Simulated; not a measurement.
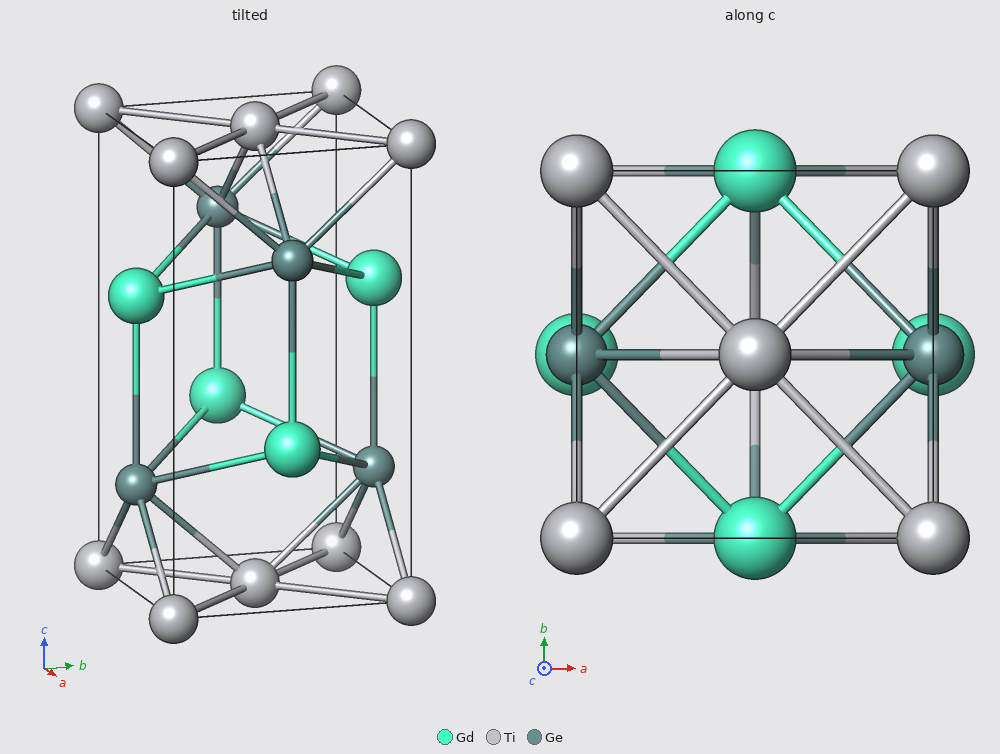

We look at a ball-and-stick model of the crystal slightly off an axis and along the c axis. Thin lines show the conventional unit cell, with boundary atoms drawn in all their periodic places. Cell: a = 4.05 Å, b = 4.17 Å, c = 7.85 Å, α = 90.00°, β = 90.00°, γ = 90.00°.

It goes back to a structure as deposited in the Crystallography Open Database. The cell was then strained or its atoms displaced on purpose. It went into a calculation with the program.

Q: Give a description of the structure.

A: It has the composition GdTiGe. The lattice is primitive orthorhombic and the space group Pmmn (No. 59). The cell holds 6 atoms (2 Gd, 2 Ti, 2 Ge), Z = 2. Coordination numbers (contacts within bonding distance): Gd 5, Ti 8 and Ge 9.

Method used: unnamed code, DFT r2SCAN, scalar-relativistic, plane waves, PAW. It ran with E_cut = 500 eV, k-points about 0.20 Å⁻¹ apart, Gaussian smearing of 0.05 eV, collinear spins.

Q: Which atoms carry magnetic moments in this run, and how do they order?

A: The state reached is ferrimagnetic. Sizes: Gd 7.3 μB and Ti 0.9 μB; net moment 13.2 μB in the run's cell of 6 atoms.

Q: How large a gap does the method give, if there is one?

A: No gap: in this calculation bands cross the Fermi level.

Q: Is this an equilibrium geometry for the method given?

A: No. The largest force is 0.11 eV/Å, on Ti. The pressure is -2.6 GPa, so the cell would contract. The stress isn't hydrostatic: its largest component is 4.4 GPa in size.

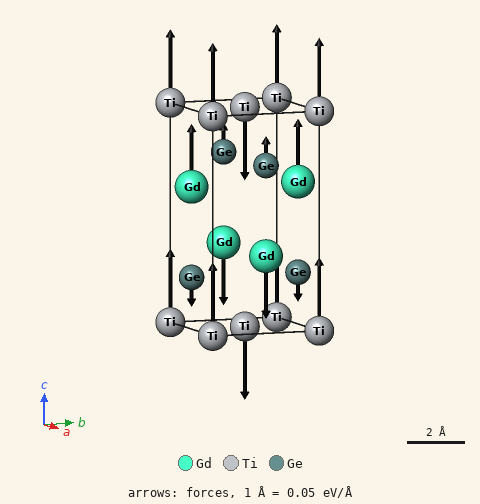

The forces as arrows. The run's cell of 6 atoms is drawn, so axes and origin can differ from the first picture.

The r2SCAN single point behind this (6 atoms in its input) took 70 s of wall time on 4 threads of Intel Xeon Platinum 8488C (Sapphire Rapids), with a peak memory of 2.1 GiB. The command was `dft run input.yaml --threads 4 --pin off --max-ram 8192MiB --backend cpu --events-out ev --progress --plain --runs-dir out`. The host was shared, and the program was a development build.
